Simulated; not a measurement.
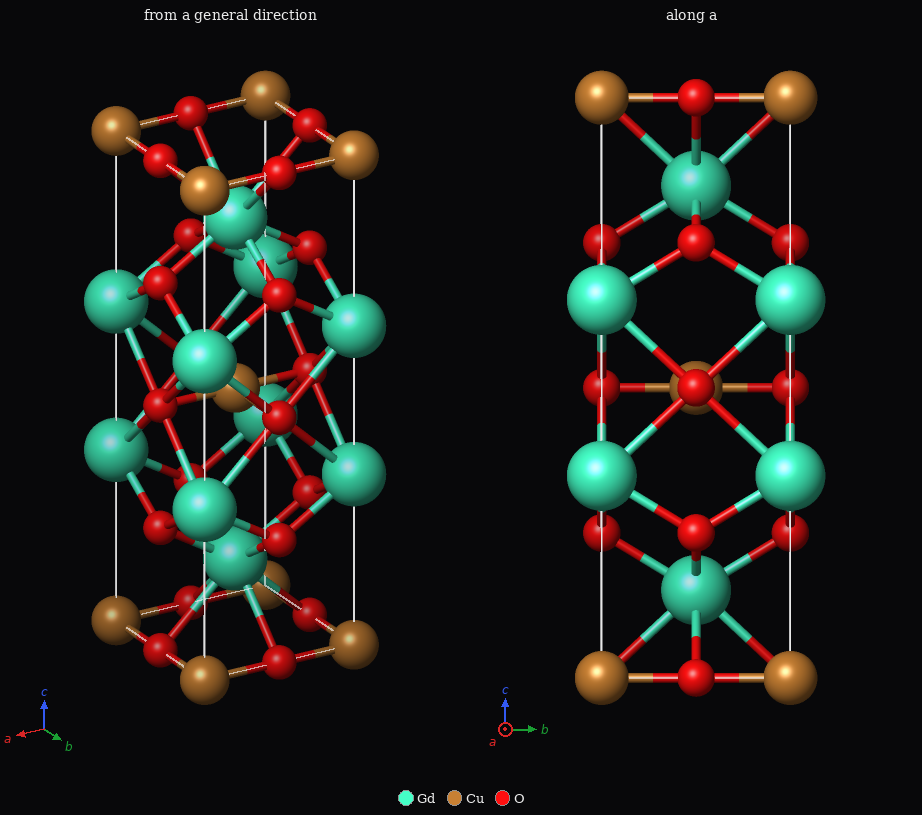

Drawn in the ball-and-stick manner and seen from a general direction and along the a axis. One conventional unit cell is framed, with atoms on its boundary repeated.

Cell: a = 3.93 Å, b = 3.93 Å, c = 12.09 Å, α = 90.00°, β = 90.00°, γ = 90.00°.

Counted as bonded: Cu–O up to 2.57 Å, Gd–O up to 3.14 Å (cut-off distances).

**Find the formula by counting the atoms in the cell.**

Gd2CuO4. The cell holds 4 Gd, 2 Cu, 8 O, counting shared atoms by their share.

**Describe the environment of the Gd atoms.**

Each Gd has eight O in a distorted cubic arrangement at about 2.3 to 2.7 Å.

**What is Cu bonded to?**

Four O in a square planar arrangement at about 2.0 Å.

Origin of the cell: a structure based on an entry of the Crystallography Open Database. It was relaxed at fixed volume with DFT PBE, scalar-relativistic, plane waves, PAW.

Timing: the PBE fixed-volume relaxation behind this (7 atoms in its input) took 3.5 min on 4 threads of Arm Neoverse V1, with a peak memory of 1.1 GiB. The host was shared, and the program was a development build.
